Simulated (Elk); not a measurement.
Program: Elk.

```
tasks
  0
  110
  115
  195

xctype
  100 208 12

rgkmax
  7.5

gmaxvr
  3

lmaxapw
  12

lmaxo
  8

lmaxi
  4

nrmtscf
  1.5

nempty
  4

epspot
  1e-06

epsengy
  0.0001

maxscl
  100

swidth
  0.0005

stype
  3

lradstp
  4

mixtype
  1

hmaxvr
  4

nxlo
  2

tforce
  .true.

lorbcnd
  .true.

sppath
  './'

avec
  0.00000000000 6.29395950551 6.29395950551
  6.29395950551 0.00000000000 6.29395950551
  6.29395950551 6.29395950551 0.00000000000

atoms
  2
  'Rb.in'
  1
  0.000000000000 0.000000000000 0.000000000000   0.000 0.000 0.000
  'Cl.in'
  1
  0.500000000000 0.500000000000 0.500000000000   0.000 0.000 0.000

ngridk
  6 6 6
```

Launched with:
```bash
OMP_NUM_THREADS=1 elk
```

The run: RbCl (Fm-3m, 2 atoms in the cell), by Elk, DFT, TB-mBJ exchange potential with LDA correlation, all-electron APW+lo, Dirac cores, scalar-relativistic bands; R·Gmax 7.5, smearing of 0.014 eV, 6×6×6 k-mesh.

Question: How does the iteration go?

Answer: Not converged after 100 loops. The potential change stalls around 0.01 from about step 36 on.

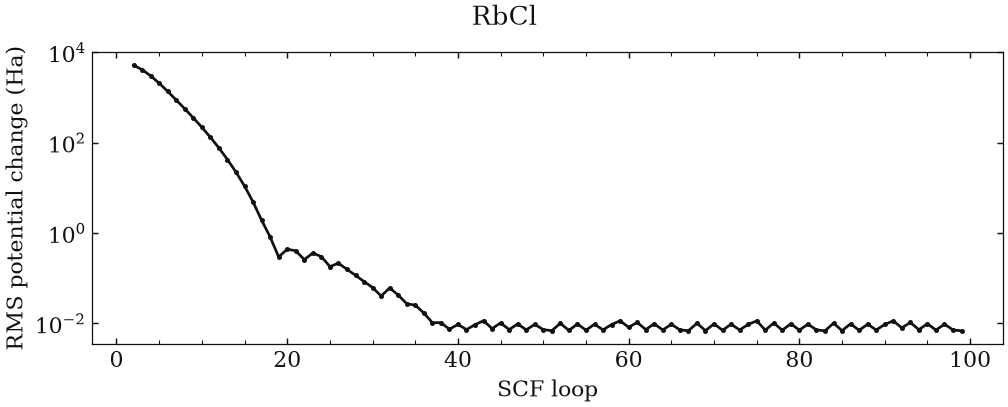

SCF loops of a calculation: RMS potential change. The target for the potential change is 10⁻⁶ Ha, and the program also tests an averaged energy change.

Time and hardware: the Elk run behind this (2 atoms in its input) lasted 4 min of wall time on one thread (processor not recorded).
